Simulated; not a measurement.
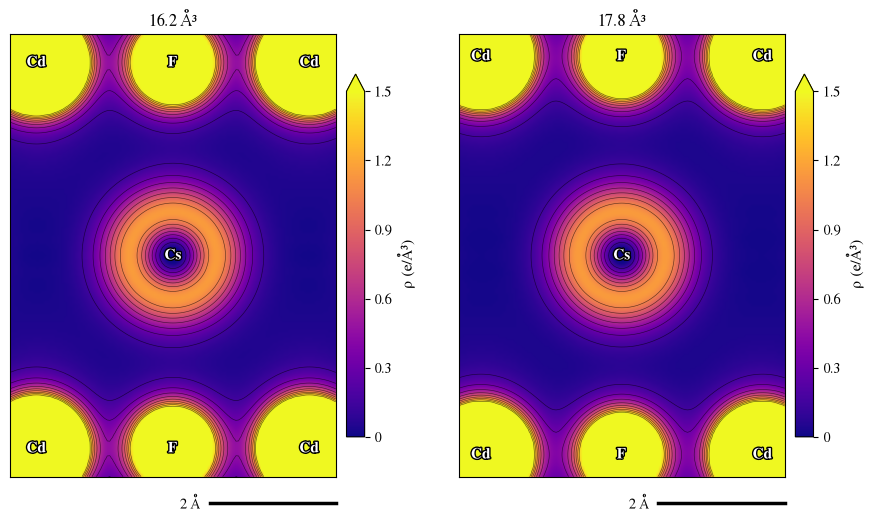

CsCdF$_{3}$. The valence electron density of cells scaled evenly to different volumes (given per atom above each panel), on the (011) plane of each (indices in the axes of the cell below), at one length scale and on one colour scale.

A structure from a database of computed crystals, not necessarily the ambient phase.

Method: DFT PBEsol, scalar-relativistic, plane waves, PAW.

The density is the valence pseudo-density of a PAW calculation; it isn't the true density close to the nuclei.

The largest cell:

```xyz
5
Lattice="4.4625 0.0000 0.0000 0.0000 4.4625 0.0000 0.0000 0.0000 4.4625" Properties=species:S:1:pos:R:3 pbc="T T T"
Cs    0.0000    0.0000    0.0000
Cd    2.2312    2.2312    2.2312
F     0.0000    2.2312    2.2312
F     2.2312    0.0000    2.2312
F     2.2312    2.2312    0.0000
```

| volume (Å³/atom) | Cd–F contact in the plane (Å) | ρ at its midpoint (e/Å³) | pressure (GPa) | gap on the mesh (eV) | 
| --- | --- | --- | --- | --- |
| 16.17 | 2.162 | 0.491 | 7.4 | 3.40 | 
| 16.71 | 2.186 | ? | ? | ? | 
| 17.77 | 2.231 | 0.417 | 0.0 | 3.23 | 

Estimate the missing row, and compare with the calculation.

Over the known rows ln ρ falls by 2.37 per Å of Cd–F distance (the line through the two), which gives 0.464 e/Å³ at 2.186 Å; the calculation gives 0.463 e/Å³. For the pressure, a straight line in volume between the neighbouring rows gives 4.9 GPa; the calculation gives 4.5, lower because pressure rises ever faster on compression. For the gap on the mesh, a straight line in volume between the neighbouring rows gives 3.34 eV; the calculation gives 3.34.

Wall times with 5 atoms in the input: PBEsol single point (2 runs), 3.1 to 4.2 s each; PBEsol cell relaxation, 10 s. They ran on 2 threads of Intel Xeon at 2.5 GHz (Skylake/Cascade Lake). Launch command: `dft run input.yaml --threads 2 --pin off --max-ram 5120MiB --backend cpu --events-out ev --progress --plain --runs-dir out`. This isn't a like-for-like benchmark. The hosts were shared with other jobs. The program was a development build.
